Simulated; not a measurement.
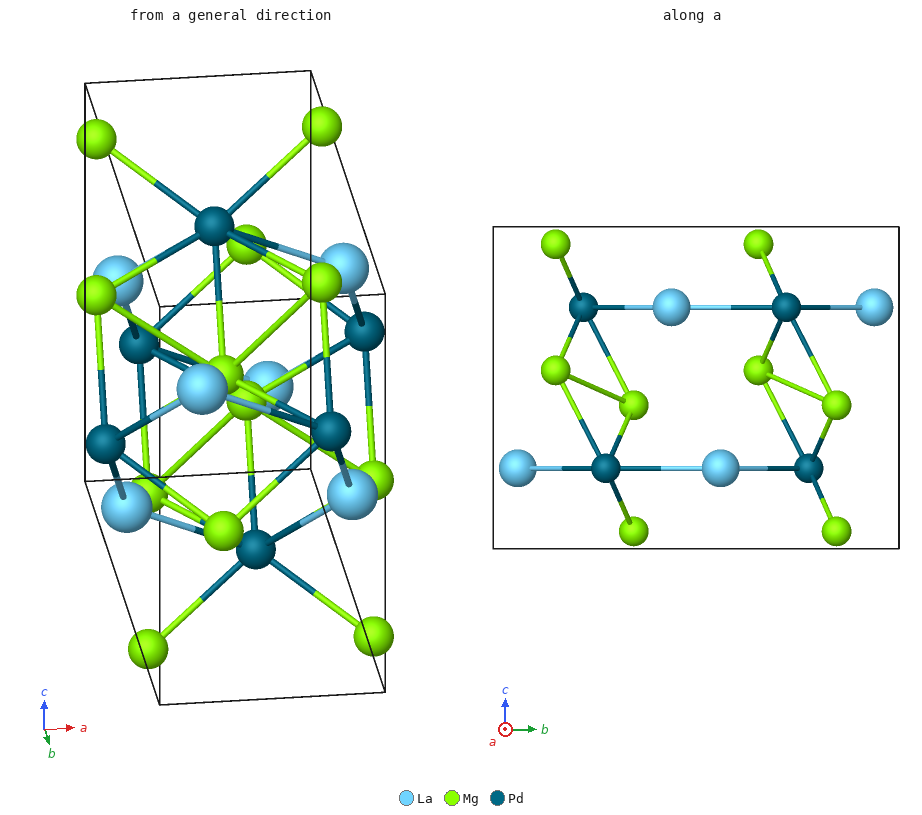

An orthographic ball-and-stick view of the structure, from a general direction and along the a axis. Atoms at the boundary of the conventional unit cell (the box) are drawn once for each face, edge or corner they touch.

A stick is drawn for La–Pd up to 3.34 Å, Mg–Mg up to 3.23 Å, Mg–Pd up to 3.16 Å (cut-off distances).

### Formula?

LaMg2Pd. The cell holds 4 La, 8 Mg, 4 Pd, counting shared atoms by their share.

### What are the crystal system and the lattice centring?

Base-centred orthorhombic.

### What is the Hermann-Mauguin symbol of the space group?

Cmcm (No. 63), with La on 4c, Mg on 8f and Pd on 4c.

The model was built from a structure listed in the Materials Project. Earlier steps of the study, as a rule a relaxation of our own, may have changed the cell and positions, so they can lie some per cent off the listed ones. It was run through an electronic-structure code as a DFT input.

Cost: the PBEsol single point behind this (8 atoms in its input) took 1.3 s of wall time on 8 threads of Arm Neoverse V2, with a peak memory of 0.84 GiB. The host was shared, and the program was a development build.
